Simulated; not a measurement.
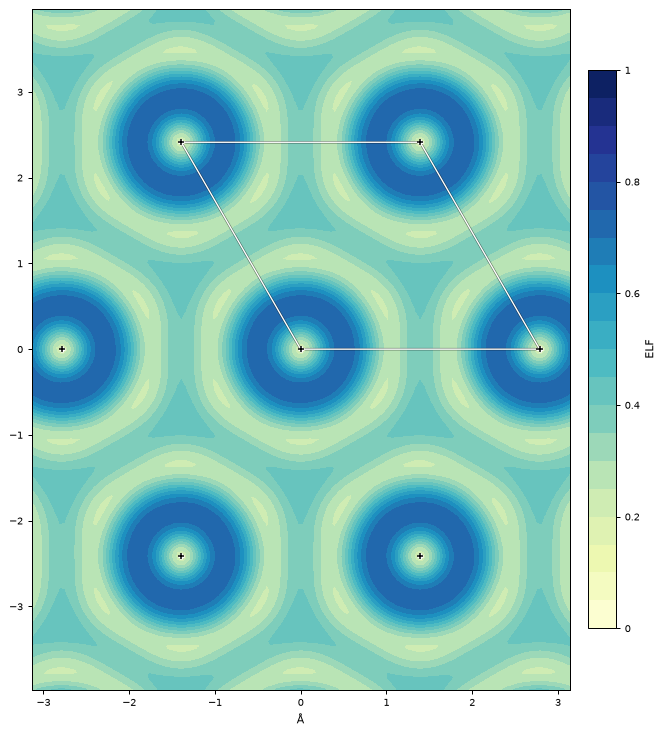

The ELF on a plane through atoms (crosses mark nuclei in the plane).

Computed with an electronic-structure code, DFT r2SCAN, scalar-relativistic, plane waves, PAW.

Candidates:
A. Al, a = 2.82 Å, b = 2.82 Å, c = 9.26 Å, α = 90.00°, β = 90.00°, γ = 120.00°. Space group P6₃/mmc; a cell that goes back to a database of computed crystals (as listed there, or changed since), not necessarily the ambient phase.
B. Re, a = 2.79 Å, b = 2.79 Å, c = 6.69 Å, α = 90.00°, β = 90.00°, γ = 120.00°. Space group R-3m; changed on purpose from its base cell (band edges of the strained film's bulk); computed pressure about −6 GPa in this cell; computed without spin polarisation.

Q: Which system is this?

A: Candidate B: Re on the (001) plane of the conventional cell, which holds Re.

Timing: of two timed runs behind this, the shorter needed 2.1 s of wall time and the longer 64 s, on 1 to 2 threads of AMD EPYC 9R45 (Zen 5) or Intel Xeon Platinum 8259CL (Skylake/Cascade Lake). The hosts were shared, and the program was a development build.
